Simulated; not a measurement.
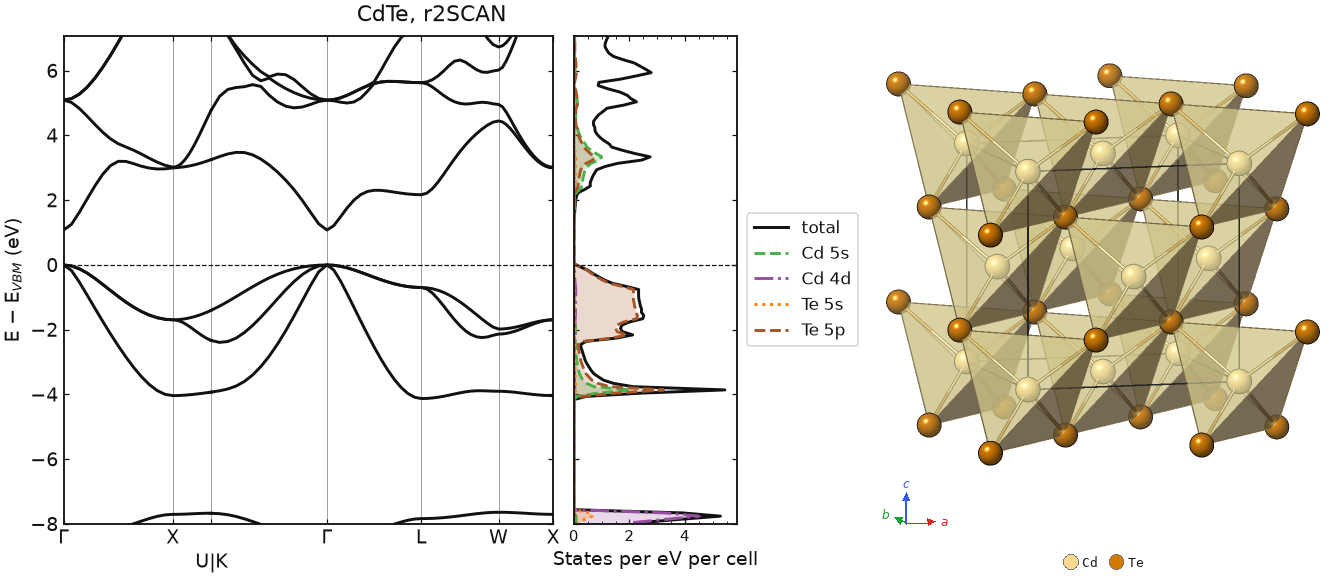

Band structure and density of states, beside the structure. Energies are counted from the top of the valence band. The partial curves are projected on Löwdin-orthogonalised atomic shells; they sum to less than the total at higher energies, where shells without a projector contribute.

System: CdTe, space group F-43m, 2 atoms in the cell.

DFT r2SCAN, scalar-relativistic, plane waves, PAW, no spin polarisation, 10×10×10 k mesh, Gaussian smearing of 0.02 eV.

Q: What does the band structure say about the gap?

A: The material is gapped. The gap along this path is 1.08 eV and direct: both edges lie at Γ.

Q: How many bands meet at the valence-band top?

A: Three bands meet at the valence-band top at Γ: it is triply degenerate (spin aside).

Q: How wide is the upper valence band?

A: The upper group of valence states starts about 4.1 eV under the valence-band top, with a gap beneath it; it holds about 6 electrons a cell.

Q: What are the direct gaps at X, W and Γ?

A: The direct gaps are 4.69 eV at X, 6.43 eV at W and 1.08 eV at Γ.

Spin-orbit coupling is left out, which matters for Te.

A run of the r2SCAN single point behind this (2 atoms in its input) took 73 s of wall time on one thread of Arm Neoverse V1, with a peak memory of 0.58 GiB. Launch command: `dft run input.yaml --threads 1 --pin off --max-ram 2560MiB --backend cpu --events-out ev --progress --plain --runs-dir out`. The host was shared with other jobs. The program was a development build.
